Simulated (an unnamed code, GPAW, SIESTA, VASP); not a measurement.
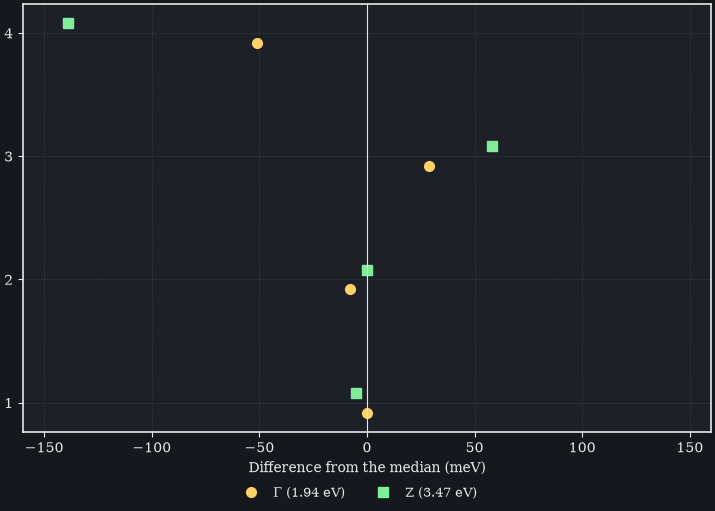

Direct gap at each named k point, for SnO, space group P1, 4 atoms in the cell, atoms moved at random, drawn with an rms of 0.05 Å; a = 3.81 Å, b = 3.81 Å, c = 4.89 Å, α = 90.00°, β = 90.00°, γ = 90.00°. Four programs ran PBEsol (no spin polarisation, no spin-orbit coupling) on the same cell and 7×7×6 k mesh. The plot shows each result less the median of the plane-wave runs, which the legend gives. In reduced coordinates of the cell that was run, Z is (0, 0, 0.5). The smallest gap over all k points computed is less than these values: 0.58 eV in the unnamed code, from the valence top at (0.143, 0, 0) in reduced coordinates to the conduction bottom at (0.429, 0.429, 0) in reduced coordinates.

Question: The programs are the unnamed code, GPAW, SIESTA and VASP. Which number lies farthest out, and which program is it likely to be?

Answer: Number 4, off by −139 meV at Z; it is SIESTA (local basis). The numbers: 1 VASP; 2 GPAW; 3 the unnamed code; 4 SIESTA.

The plane-wave programs (unnamed code, VASP and GPAW) agree within 64 meV at these points. SIESTA departs by up to −139 meV (at Z).

```csv
program,kind,valence electrons,Γ (eV),Z (eV)
VASP,plane waves,40,1.939,3.464
GPAW,plane waves,40,1.931,3.469
unnamed code,plane waves,40,1.968,3.527
SIESTA,local basis,40,1.888,3.330
```

Settings. VASP PAW PBE potentials, release 64 (Sn_d, O), 520 eV cutoff, Fermi-Dirac smearing of 0.05 eV (VASP). PAW data sets generated in the run's folder for this functional, 800 eV cutoff, Fermi-Dirac smearing of 0.05 eV (GPAW 26.7.0). Unnamed-code PAW, 420 eV cutoff, Fermi-Dirac smearing of 0.05 eV (unnamed code). PseudoDojo 0.4 standard (PBEsol files), Fermi-Dirac smearing of 0.05 eV (SIESTA 5.4.2).

LDA, GGA and most meta-GGA functionals understate gaps. The cell is a database's computed one. The unnamed code and VASP: the PAW data sets were made with another functional. SIESTA: the basis of atomic orbitals isn't converged, which shifts gaps and empty levels.

Time and hardware:

- unnamed code: 15 s of wall time on 1 thread of an Intel Xeon at 2.3 GHz, started by `dft run input.yaml --threads 1 --pin off --max-ram 3584MiB --backend cpu --events-out ev --progress --plain --runs-dir out`.
- GPAW: 4 cores (one MPI rank each) of an Intel Xeon 6975P-C (Granite Rapids), started by `gpaw-setup -f PBEsol O Sn; OMP_NUM_THREADS=1 mpirun -n 4 gpaw python run.py`.
- SIESTA: 1 thread of an Intel Xeon Platinum 8488C (Sapphire Rapids), started by `siesta < SnO.fdf > SnO.out 2>&1`.
- VASP: 1 core of an Intel Xeon 6975P-C (Granite Rapids), started by `mpirun -np 1 vasp_std > vasp.out`.

Each run was timed once on a shared host, so it is rough. A run may also have computed things that aren't shown. The unnamed code was a development build.
